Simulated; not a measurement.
Structure data:

```
CELL_PARAMETERS angstrom
5.27666 0.00000 0.00000
0.00000 5.27666 0.00000
0.00000 0.00000 5.27666
ATOMIC_POSITIONS crystal
Zr 0.00000 0.00000 0.00000
S 0.50000 0.00000 0.00000
Zr 0.00000 0.50000 0.50000
S 0.50000 0.50000 0.50000
Zr 0.50000 0.00000 0.50000
S 0.00000 0.00000 0.50000
Zr 0.50000 0.50000 0.00000
S 0.00000 0.50000 0.00000
```

Before looking at a picture, describe the arrangement of atoms.

The compound is ZrS. Space group Fm-3m (No. 225), lattice face-centred cubic. Its structure type: rock salt (NaCl type). The cell holds 8 atoms (4 Zr, 4 S), Z = 4. Each Zr atom is coordinated by six S in an octahedral arrangement at 2.64 Å. Each S is bonded to six Zr in an octahedral arrangement at 2.64 Å. Some metal-metal contacts may not be counted. The bonds build a three-dimensional framework.

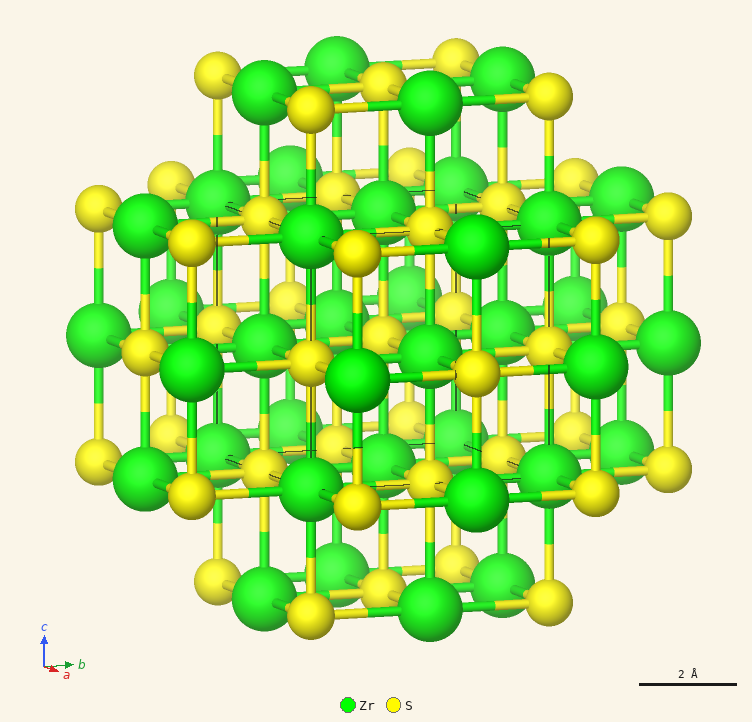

Ball-and-stick drawing of the structure, looking slightly off an axis. Lines trace the edges of the conventional unit cell. Bonded atoms from the next cells complete the picture. Colours: zirconium green, sulfur yellow.

Its origin is a structure based on an entry of the Crystallography Open Database. The cell was then strained or its atoms displaced on purpose. The program was used for an electronic-structure calculation on it.

Cost: a run of the r2SCAN single point behind this (2 atoms in its input) took 8.5 s of wall time on one thread of Arm Neoverse V2, with a peak memory of 0.46 GiB. The command was `dft run input.yaml --threads 1 --pin off --max-ram 2560MiB --backend cpu --events-out ev --progress --plain --runs-dir out`. The host was shared, so the time is rough. The program was a development build.
